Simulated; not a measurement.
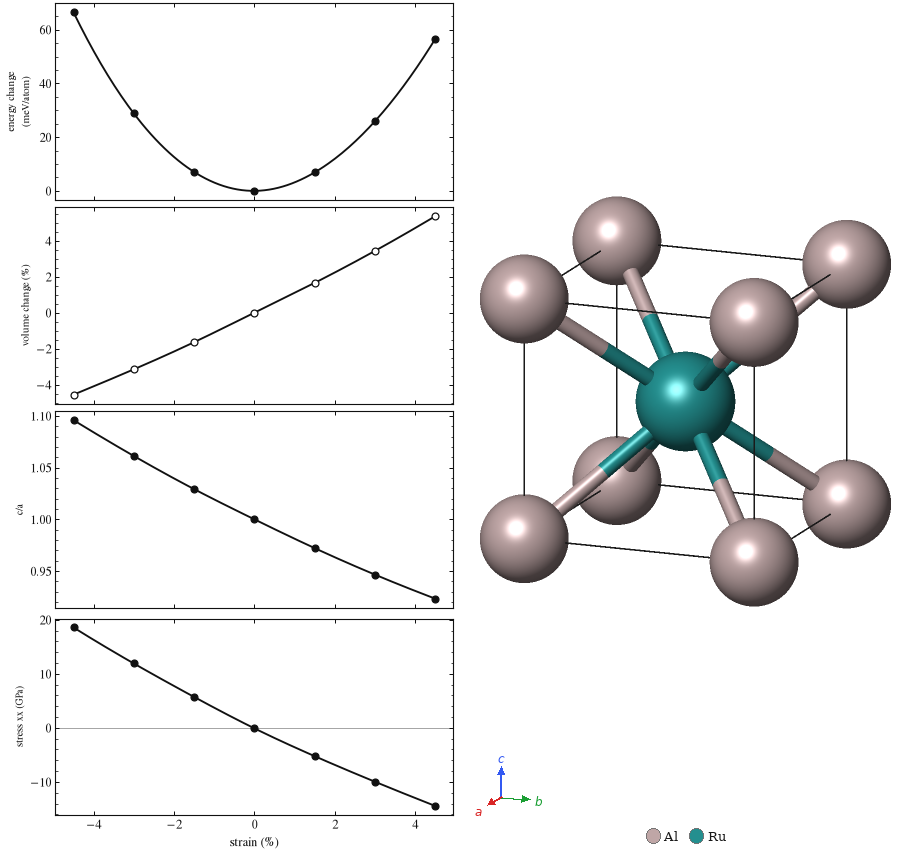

Plotted: energy change, volume change, c/a and stress xx against strain for AlRu, space group Pm-3m (No. 221). The cell is drawn beside the plot.

Cell as given: a = 2.982 Å, b = 2.982 Å, c = 2.982 Å, α = 90.00°, β = 90.00°, γ = 90.00°; 2 atoms.

Calculation: energy, stress and cell of a relaxed crystal along a series of strains, atoms and what the cell freedom names relaxed within the symmetry; stress is positive in compression; plane waves with PAW datasets, Γ-centred k mesh; energies extrapolated to zero smearing. Level: r2SCAN, no spin polarisation.

- wave cutoff: 500 eV
- k mesh: 18×18×18
- occupations: Gaussian
- smearing width: 0.1 eV
- strain kind: biaxial in the ab plane
- cell freedom: length and tilt of c free

The stress yy equals the stress xx.

Does the undistorted structure sit at the bottom of the curve?

Answer. Yes: the energy rises on both sides of the starting structure, which is therefore a minimum along this path.

How does the volume change vary with strain?

Answer. It rises from −4.56 % at strain −4.5 % to 5.37 % at 4.5 %.

How does the c/a vary with strain?

Answer. It falls from 1.0958 at strain −4.5 % to 0.9234 at 4.5 %.

Read off the course of the stress xx.

Answer. It falls from 18.57 GPa at strain −4.5 % to −14.45 GPa at 4.5 %, and changes sign near 0.0 %.

Is there a gap?

Answer. No, the levels on the k mesh show a metal at every point.

Wall times with 2 atoms in the input: r2SCAN single point, 10 s; r2SCAN cell relaxation (6 runs), 1.8 to 2.2 min each. They ran on one thread of Arm Neoverse V1. Launch command: `dft run input.yaml --threads 1 --pin off --max-ram 2560MiB --backend cpu --events-out ev --progress --plain --runs-dir out`. The times give a sense of scale, and aren't a controlled comparison. The hosts were shared, and the program was a development build.
